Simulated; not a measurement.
FeSi₂: several calculations on one system

### Relaxation

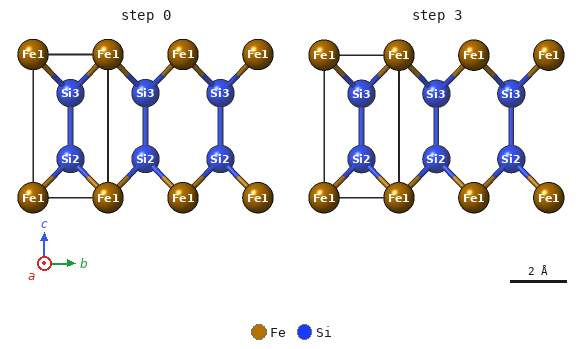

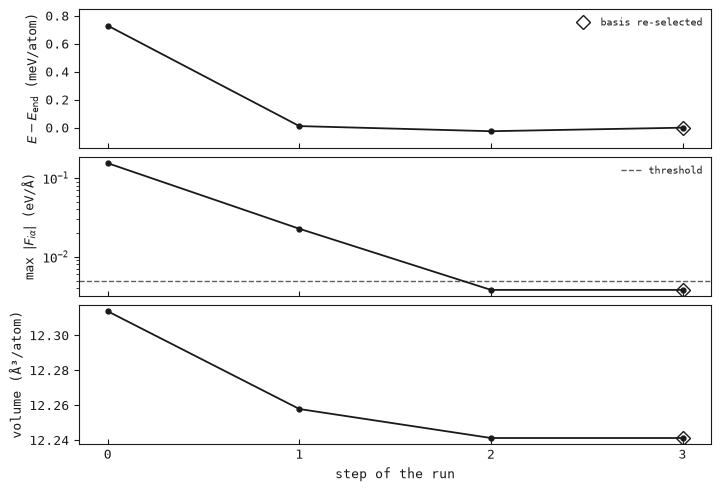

First and last geometry of a relaxation of a crystal of FeSi$_{2}$ (set up in P4/mmm), with the history of the run. The picture is a ball-and-stick view of the cell of the calculation, repeated 1 × 3 × 1 with one cell outlined, seen along the a axis.

The calculation used DFT r2SCAN, scalar-relativistic, plane waves, PAW.

Input
```yaml
crystal:
  lattice:
    - [2.684, 0.0, 0.0]
    - [0.0, 2.684, 0.0]
    - [0.0, 0.0, 5.128]
  atoms:
    - { symbol: Fe, position: [0.0, 0.0, 0.0], spin: 0.17 }
    - { symbol: Si, position: [0.5, 0.5, 0.27] }
    - { symbol: Si, position: [0.5, 0.5, 0.73] }
basis:
  ecutwfc: 500
kpoints:
  mp_grid: { grid: [16, 16, 8] }
hamiltonian:
  xc: r2scan
scf:
  occupations: { method: gaussian, width: 0.1 }
output:
  forces: true
  stress: true
  eigenvalues: true
  populations: true
magnetization:
  spin_polarized: true
relax:
  adjacent_minimum: "off"
  f_tol: 0.005
  max_steps: 80
  cell: { stress_tol: 0.05 }
```

Launched with:
```bash
dft run input.yaml --threads 1 --pin off --max-ram 2560MiB --backend cpu --events-out ev --progress --plain --runs-dir out
```

What do the curves and the structures tell?

It converged. Over 2 accepted moves (3 points after the start) the energy falls by 0.7 meV per atom. The largest force component goes from 0.15 to 0.0038 eV/Å. The pressure goes from −1.11 to −0.02 GPa. At 1 point the geometry stayed and the basis and grid were re-selected for the new cell (energy shift of less than 0.05 meV per atom at most each time). The largest moves relative to the cell, 0.005 Å, are those of Si2 and Si3. Si2 goes along +c. Fe stays in place. The volume changes by −0.6 %, with a = b 2.684 → 2.682 Å (−0.1 %), c 5.128 → 5.104 Å (−0.5 %). Among the contacts that change: Si2–Si3 2.359 → 2.337 Å. The space group stays P4/mmm (No. 123).

### A change

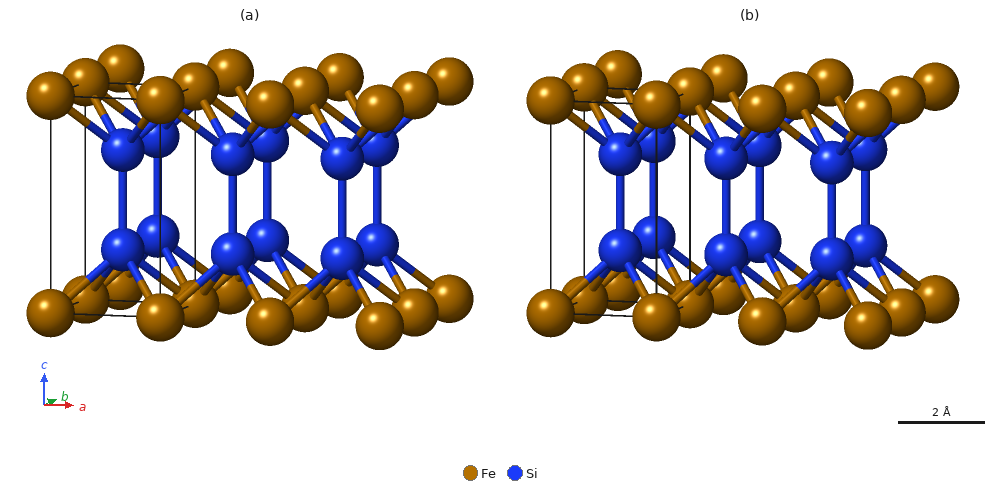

Left: solid FeSi$_{2}$ (set up in P4/mmm). Right: the same structure after one change, at the same scale. A ball-and-stick model of the cell of the calculation, repeated 3 × 2 × 1 with one cell outlined, seen slightly off an axis.

Method: DFT r2SCAN, scalar-relativistic, plane waves, PAW. Set-up: plane-wave cutoff 500 eV; k-point mesh 16 × 16 × 8; occupations gaussian; smearing width 0.1 eV; collinear spin.

### Which change leads from the left to the right?

The volume is changed by −9.0 %. The cell's shape and the atoms are relaxed at that volume.

### And its effect?

The volume changes by −9.0 %, with a = b 2.682 → 2.587 Å (−3.6 %), c 5.104 → 4.994 Å (−2.2 %). The largest moves relative to the cell, 0.015 Å, are those of Si atoms. Fe stays in place. Some distances before and after: Si–Si 2.337 → 2.258 Å, Fe–Si 2.348 → 2.284 Å. The space group stays P4/mmm (No. 123). The energy rises by 71.2 meV per atom. Pressure: 0.0 GPa before, 22.7 GPa after. The absolute magnetisation per cell goes from 0.21 to 0.11 μB (net moment 0.13 and 0.07 μB).

### A change

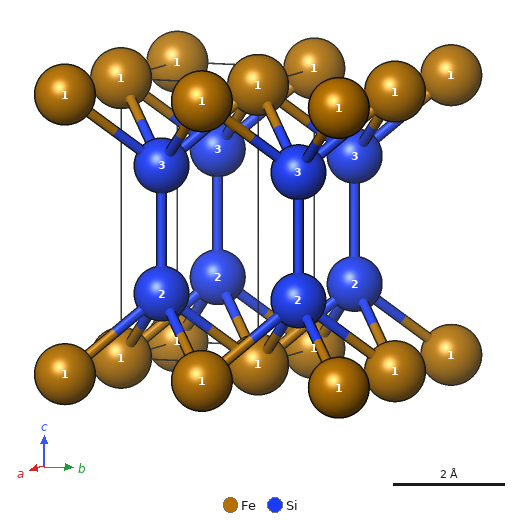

This is solid FeSi₂ (set up in P4/mmm). The picture is a ball-and-stick view of the cell of the calculation, repeated 2 × 2 × 1 with one cell outlined, seen slightly off an axis.

All numbers below come from DFT r2SCAN, scalar-relativistic, plane waves, PAW. Set-up: plane-wave cutoff 500 eV; k-point mesh 16 × 16 × 8; occupations gaussian; smearing width 0.1 eV; collinear spin.

Now this is done to it. The volume is changed by +6.0 %. The cell's shape and the atoms are relaxed at that volume.

Question: What does the calculation give for the changed structure?

Answer: The energy rises by 23.6 meV per atom. Pressure: 0.0 GPa before, −9.7 GPa after. The absolute magnetisation per cell goes from 0.21 to 0.34 μB (net moment 0.13 and 0.20 μB). The drawn cell changes as follows: a = b 2.682 → 2.746 Å (+2.4 %), c 5.104 → 5.163 Å (+1.2 %); the volume changes by +6.0 %. The largest moves relative to the cell, 0.012 Å, are those of Si2 and Si3. Si3 goes along +c. Fe stays in place. Near-neighbour distances before and after: Si–Si 2.337 → 2.389 Å, Fe–Si 2.348 → 2.386 Å. The space group stays P4/mmm (No. 123).

The changed structure in the same view:

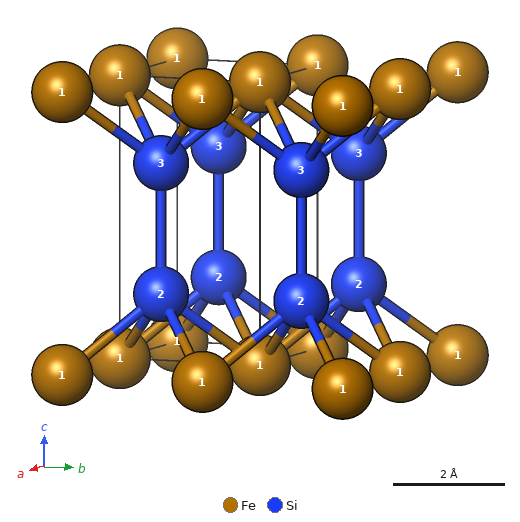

Timing: 4 timed runs behind this (inputs of 3 atoms) took 3.2 to 6.7 min of wall time each, on one thread of Arm Neoverse V1 or Intel Xeon at 2.5 GHz (Skylake/Cascade Lake). Among them: r2SCAN fixed-volume relaxation (2 runs), 3.2 to 3.5 min each; r2SCAN cell relaxation, 6.7 min. Each time covers all that its run computed. The hosts were shared, so the times are rough. The program was a development build.
